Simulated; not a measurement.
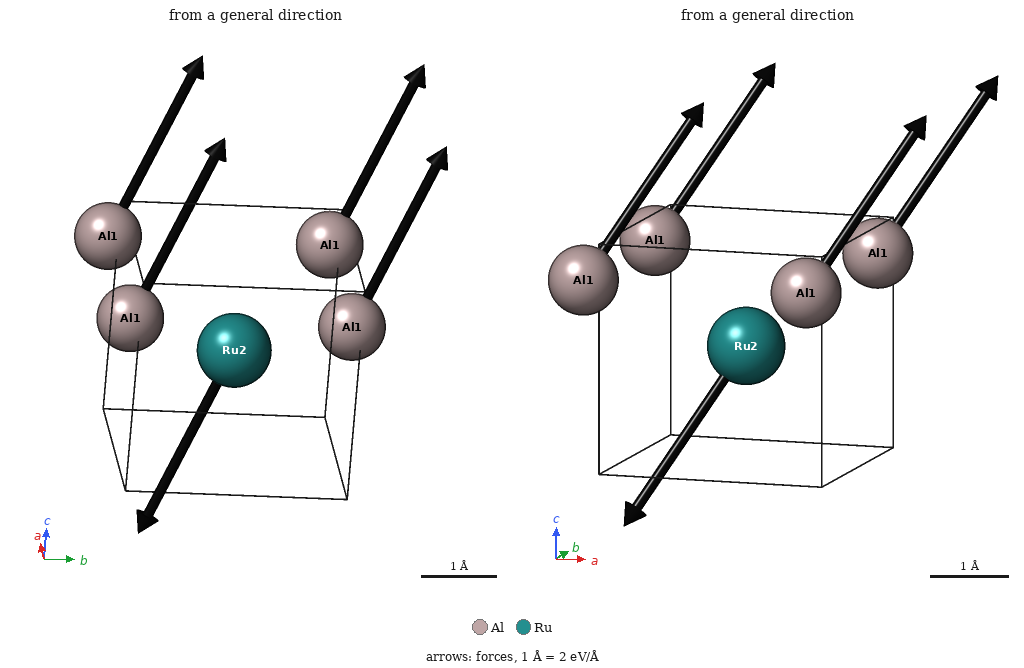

Drawn in the spheres-only manner and seen from two general directions. The parallelepiped is the simulation cell. The arrows are the computed forces on the atoms.

System: AlRu. Electronic-structure method: DFT PBE, scalar-relativistic, plane waves, PAW. Parameters: a 420 eV plane-wave basis, 20×20×20 k-points, Gaussian smearing of 0.15 eV, no spin polarisation.

Q: Has this structure been optimised to equilibrium?

A: No. The atoms still feel forces of up to about 4.7 eV/Å, far above a usual threshold of 0.01 to 0.03 eV/Å.

Q: Which atom is pushed hardest?

A: Al1 and Ru2, about 4.7 eV/Å.

The cell started as a structure as deposited in the Crystallography Open Database. The cell was then strained or its atoms displaced on purpose. It was run through an electronic-structure code as a DFT input.

Cost: the PBE single point behind this (2 atoms in its input) needed 91 s of wall time on 2 threads of Intel Xeon at 2.5 GHz (Skylake/Cascade Lake), with a peak memory of 1.1 GiB. The host was shared, and the program was a development build.
